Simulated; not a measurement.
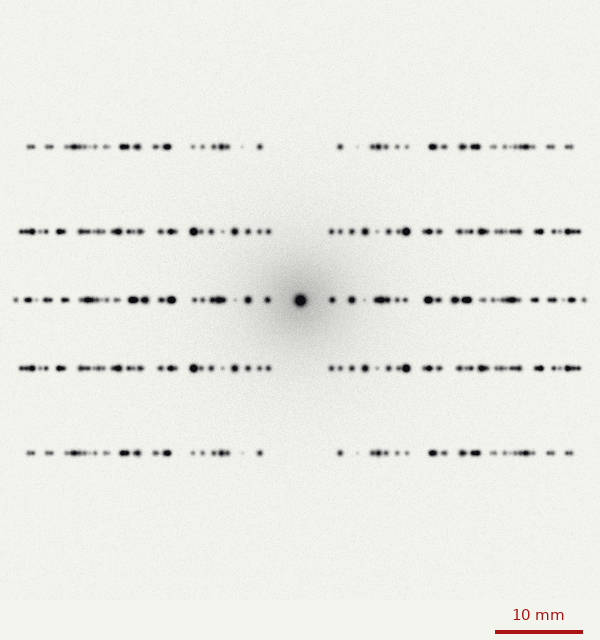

Simulated X-ray rotation photograph: Mo Kα radiation (λ = 0.7107 Å), cylindrical film of radius 30.0 mm unrolled, rotation axis vertical and normal to the beam, kinematic intensities without Lorentz or polarisation factors, the film spanning ±63° about the beam; spots down to d = 0.67 Å.

### What lattice repeat along the rotation axis do the layer lines give?

The first layer line lies 7.8 mm from the equator, so tan ν = 0.262, sin ν = 0.253 and the period is λ/sin ν = 2.81 Å. Further lines follow at 17.6 mm.

The crystal is LiMnO₂, space group Pmmn (No. 59), a = 2.81 Å, b = 4.57 Å, c = 5.75 Å. Structure: the input geometry of an electronic-structure calculation (not necessarily at equilibrium).

### About which axis was it rotated?

About [100], whose length in the conventional cell is 2.808 Å.

Cost: the calculation behind this (8 atoms in its input) took 8.6 s of wall time on 2 threads (processor not recorded). The program was a development build.
